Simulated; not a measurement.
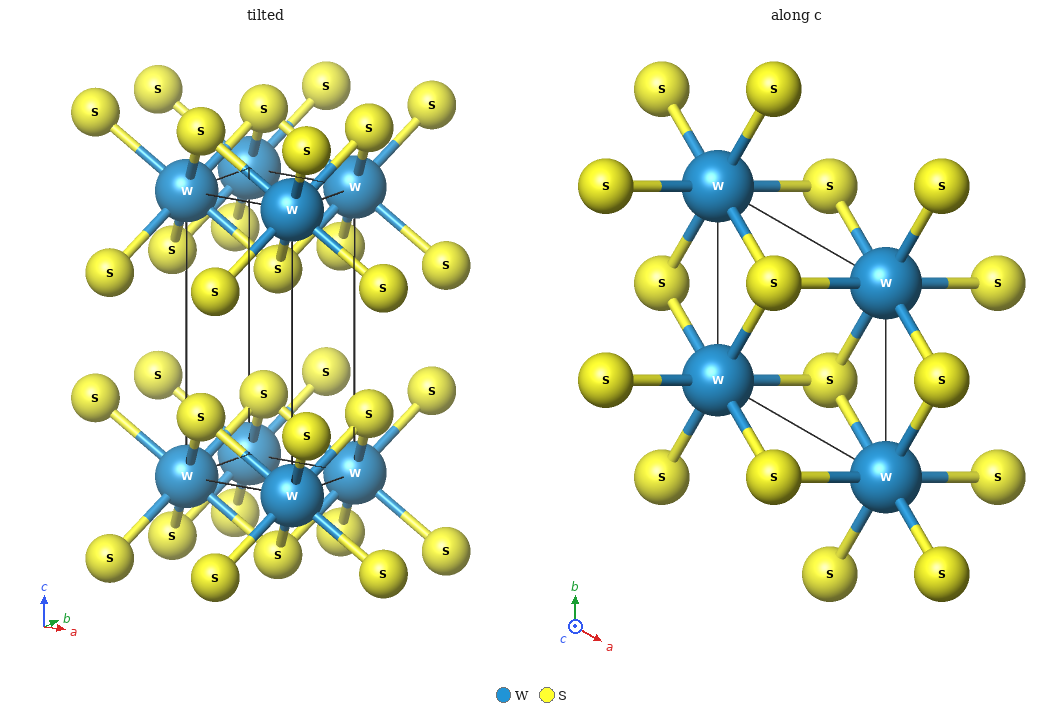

Drawn in the ball-and-stick manner and seen slightly off an axis and along the c axis. Lines trace the edges of the conventional unit cell. A few atoms beyond the faces are included.

State composition, symmetry and coordination.

The solid is WS2. The atoms follow space group P-3m1 (No. 164); the Bravais lattice is primitive hexagonal. The structure is of the kind named cadmium iodide (CdI₂, 1T) type. Cell content: 1 W, 2 S, that is 1 formula unit. Each W has six S in an octahedral arrangement. S is linked to three W in a trigonal pyramidal arrangement. Not all metal-metal contacts are counted. The bonds build WS2 layers parallel to (001).

The structure was taken from a structure as deposited in the Crystallography Open Database, with elements exchanged, so it need not be a known form of the compound. The cell was then strained or its atoms displaced on purpose. The program was used for an electronic-structure calculation on it.

At this level of theory the cell isn't at rest (stretched, at -13 GPa and force components up to 0.9 eV/Å), so its distances can differ from those at equilibrium, the more so the softer the solid.

Timing: the PBEsol single point behind this (3 atoms in its input) took 17 s of wall time on one thread (processor not recorded). The command was `dft run input.yaml --threads 1 --pin off --max-ram 1331MiB --backend cpu --events-out ev --progress --plain --runs-dir out`. The program was a development build.
